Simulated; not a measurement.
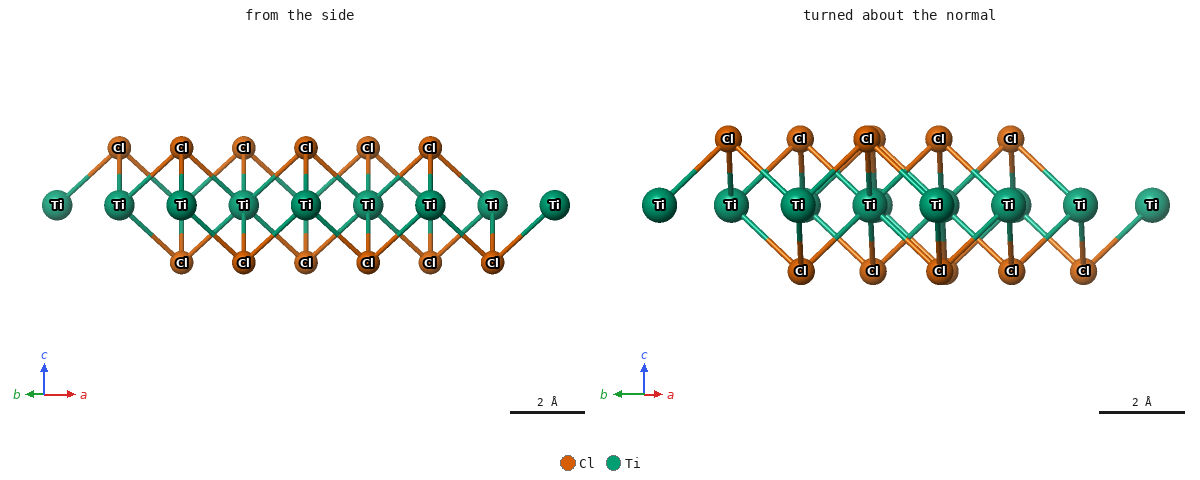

A ball-and-stick picture of a periodic sheet, seen from the side and turned about the normal. The surface normal points up in side views; the vacuum is left out. 3×2 cells are drawn in the plane, with atoms at the edges repeated.

The cell holds 1 Ti, 2 Cl.

> Which atoms form the outer planes?

The top face ends in Cl, the bottom face in Cl. The two faces are alike.

> Estimate the thickness.

About 3.1 Å from the lowest to the highest atom.

> Name the atomic layers in order from the top face down.

Three planes: Cl / Ti / Cl.

> What bonds hold it together?

Each Cl has three Ti in a trigonal pyramidal arrangement at about 2.5 Å. Each Ti atom is coordinated by six Cl in a distorted octahedral arrangement at about 2.5 Å. Some metal-metal contacts may not be counted. The contacts within bonding distance build TiCl2 layers parallel to the surface.

Origin of the cell: a structure based on an entry of the Crystallography Open Database, from which a slab or single sheet was cut. The cell was then strained or its atoms displaced on purpose. The atoms were relaxed in a fixed cell with DFT PBE+D3(BJ), scalar-relativistic, plane waves, PAW.

The PBE+D3(BJ) relaxation behind this (3 atoms in its input) took 52 s of wall time on 2 threads (processor not recorded). The program was a development build.
